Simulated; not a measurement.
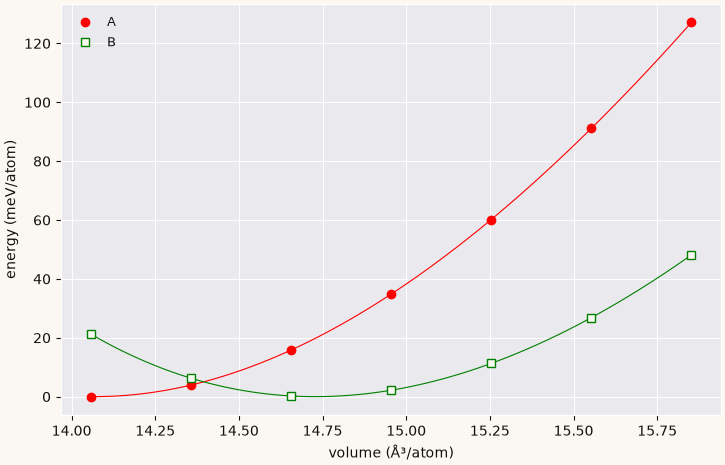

The figure compares two calculations of the energy against volume, each curve from its own zero. The first is for TiRh, space group P4/mmm (No. 123).

The cell holds 2 atoms.

Calculation: plane-wave DFT, no spin polarisation; energies at scaled volumes of the given cell, shape and fractions fixed, counted from the fit's minimum, third-order Birch-Murnaghan fit. Level: r2SCAN.

```tsv
setting	value
k mesh	9×9×8
occupations	Fermi–Dirac
smearing width	0.05 eV
potentials	built-in PAW
wave cutoff	500 eV
density cutoff	2000 eV
```

In the second, the level changes from r2SCAN to LDA. The second calculation uses wave cutoff 420.0 eV.

Which of A and B is the second calculation, and what did the change do?

A. The equilibrium volume falls from 14.73 to 14.07 Å³/atom (−4.5 %) and the bulk modulus rises from 205 to 224 GPa (+9.3 %).

For r2SCAN, limits of the calculation: the atomic fractions, and in a volume scan the shape, are frozen while scaling, which makes layered, chain and framework solids too stiff.

For LDA, limits of the calculation: the fit and the printed pressures may not fully agree, or the minimum may lie near the end of the range; the atomic fractions, and in a volume scan the shape, are frozen while scaling, which makes layered, chain and framework solids too stiff.

V0 and the bulk modulus come from third-order Birch–Murnaghan fits.

Wall time of the runs with 2 atoms in the input: LDA single point (7 runs), 4.6 to 6.3 s each; r2SCAN single point (7 runs), 8.8 to 13 s each; LDA equation of state, 38 s; r2SCAN equation of state, 72 s. They ran on 2 threads of Intel Xeon at 2.5 GHz (Skylake/Cascade Lake). The times give a sense of scale, and aren't a controlled comparison. The hosts were shared, and the program was a development build.
